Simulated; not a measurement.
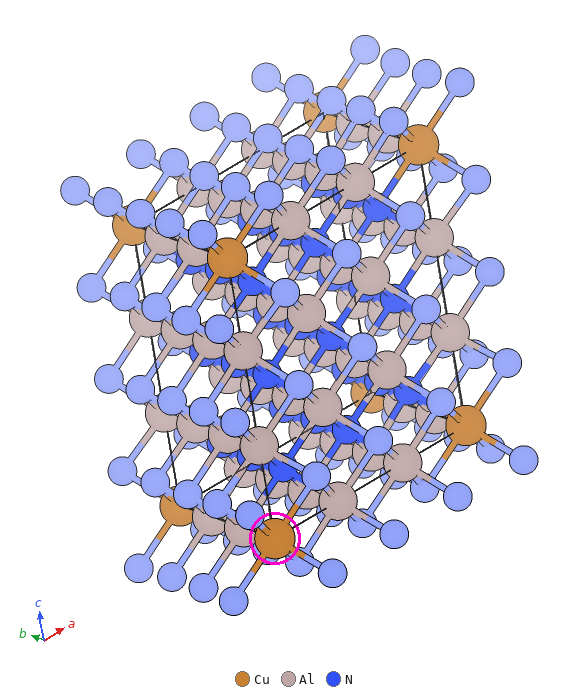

Ball-and-stick representation of a periodic structure, projected slightly off an axis. The wireframe shows the simulation cell. Atoms just outside the outline that bond to atoms inside are added, in fainter colours.

Unit-cell dimensions: a = 8.354 Å, b = 8.354 Å, c = 8.354 Å, α = 60.00°, β = 60.00°, γ = 60.00°.

The composition is Al26CuN27.

What kind of lattice is this?

Answer. Face-centred cubic.

Give the element and the coordination of the marked atom.

Answer. It is the only copper atom in the cell, bonded to six N in an octahedral arrangement at about 2.0 Å.

Give the coordination environment of Al.

Answer. Six N in an octahedral arrangement at about 1.9 to 2.0 Å. Some metal-metal contacts may not be counted.

How far does the bonding extend?

Answer. The bonds build a three-dimensional framework.

State the coordination numbers.

Answer. The sticks give these coordination numbers: N 6. Some metal-metal contacts may not be counted.

The model was built from an entry, possibly a prediction, of the Crystallography Open Database, repeated into a supercell with a point defect put in. The atoms were relaxed in a fixed cell with DFT, PBE, plane-wave PAW, scalar-relativistic.

At this level of theory the cell isn't at rest (compressed, at 29 GPa), so its distances can differ from those at equilibrium, the more so the softer the solid.

The run behind this (54 atoms in its input) took 3.8 min of wall time on one thread of Arm Neoverse V1. Launch command: `dft run input.yaml --threads 1 --pin off --max-ram 3072MiB --backend cpu --events-out ev --progress --plain --runs-dir out`. The host was shared, so the time is rough. The program was a development build.
